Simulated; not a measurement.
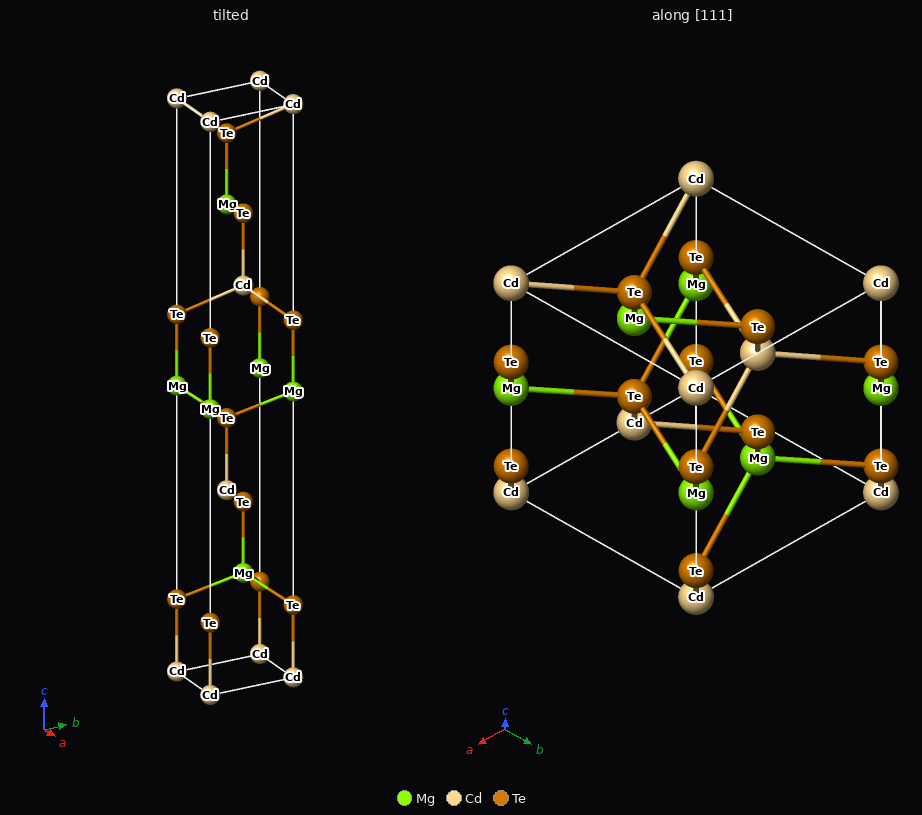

Ball-and-stick representation of a periodic structure, projected slightly off an axis and along [111]. The frame is the conventional unit cell; atoms at its boundary are shown with their periodic copies. Cell: a = 4.646 Å, b = 4.646 Å, c = 22.688 Å, α = 90.00°, β = 90.00°, γ = 120.00°.

Caption:

The solid is MgCdTe₂. Space group: R3m (No. 160). Lattice: rhombohedral (trigonal R). One cell contains 3 Mg, 3 Cd, 6 Te, 12 atoms in all. The Mg atoms are each bonded to four Te in a tetrahedral arrangement at about 2.8 Å. About every Cd there are four Te in a tetrahedral arrangement at about 2.9 Å. Te takes two kinds of site: 3a with three Mg and one Cd in a tetrahedral arrangement (about 2.8 Å to Mg, 2.9 Å to Cd); 3a with three Cd and one Mg in a tetrahedral arrangement (about 2.9 Å to Cd, 2.8 Å to Mg). The bonds build a three-dimensional framework.

The structure comes from a structure listed in the Materials Project. A relaxation with DFT PBE, scalar-relativistic, plane waves, PAW gave the geometry drawn.

The PBE cell relaxation behind this (4 atoms in its input) took 4.6 min on one thread of Arm Neoverse V2, with a peak memory of 0.68 GiB. The command was `dft run input.yaml --threads 1 --pin off --max-ram 2560MiB --backend cpu --events-out ev --progress --plain --runs-dir out`. The host was shared with other jobs. The program was a development build.
